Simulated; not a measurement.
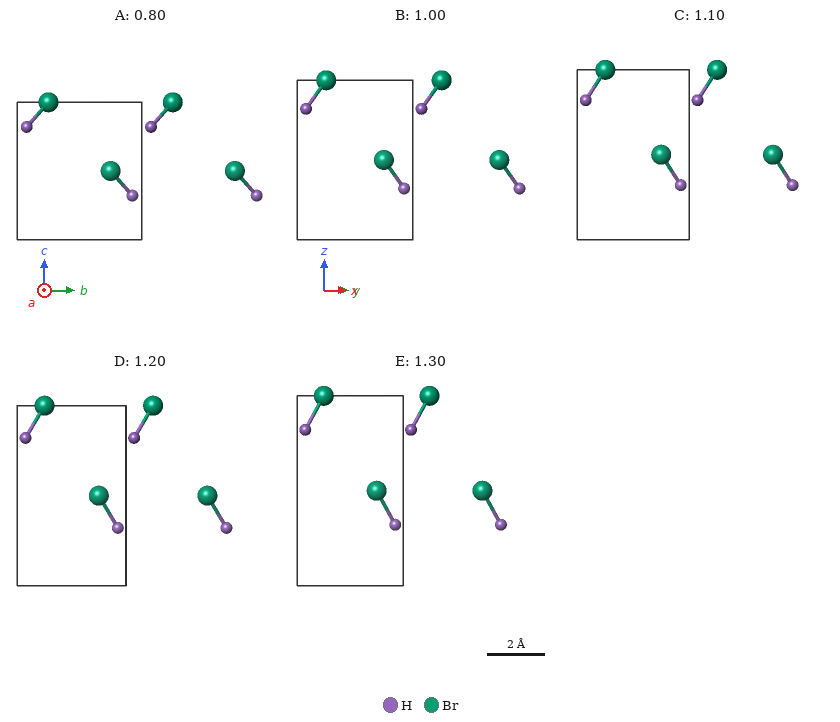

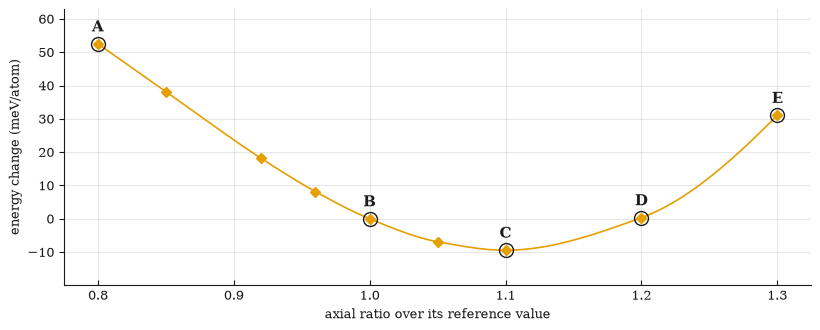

Energy scan for crystalline HBr (Cmc2_1), in which the ratio of the cell's length along z to its lengths across, counted as 1 for the reference, is changed at fixed volume (a c/a path), with the atoms kept at their fractional coordinates. x, y and z are the Cartesian axes of the input. The lettered frames are marked on the plot. Style: ball-and-stick. Shown: the cell of the calculation, repeated 2 × 2 × 1 with one cell outlined, along the a axis.

These are results of DFT r2SCAN, scalar-relativistic, plane waves, PAW, not measurements. Set-up: plane-wave cutoff 500 eV; k-point mesh 6 × 6 × 6; occupations gaussian; smearing width 0.05 eV; no spin polarisation. Energies (free energies at the smearing named) are counted from the cell as listed in its source, which wasn't relaxed.

Read off the main features of the energy profile.

Answer. Of the computed points the lowest is at the relative ratio 1.10, −9.4 meV/atom. At the ends of the scan the energy is 52.5 meV/atom (0.80) and 31.1 meV/atom (1.30). The unrelaxed reference is under a pressure of 2.4 GPa. The distortion keeps the space group Cmc2_1. At the relative ratio 1.30 the cell of the drawing goes a 4.094 → 3.751 Å, b 4.094 → 3.751 Å, c 5.614 → 6.687 Å.

The computed points:

| axial ratio over its reference value | energy change (meV/atom) |
| --- | --- |
| 0.80 | 52.5 |
| 0.85 | 38.1 |
| 0.92 | 18.2 |
| 0.96 | 8.2 |
| 1.00 | 0.0 |
| 1.05 | −6.9 |
| 1.10 | −9.4 |
| 1.20 | 0.3 |
| 1.30 | 31.1 |

Limits of the set-up: layers or molecules are held without a dispersion correction, so any spacing between them is unreliable.

Run times: 8 of the runs behind this (r2SCAN single point; inputs of 4 atoms) needed 15 to 17 s of wall time each (median 16 s), on one thread of Arm Neoverse V1. Launch command: `dft run input.yaml --threads 1 --pin off --max-ram 2560MiB --backend cpu --events-out ev --progress --plain --runs-dir out`. The hosts were shared, and the program was a development build.
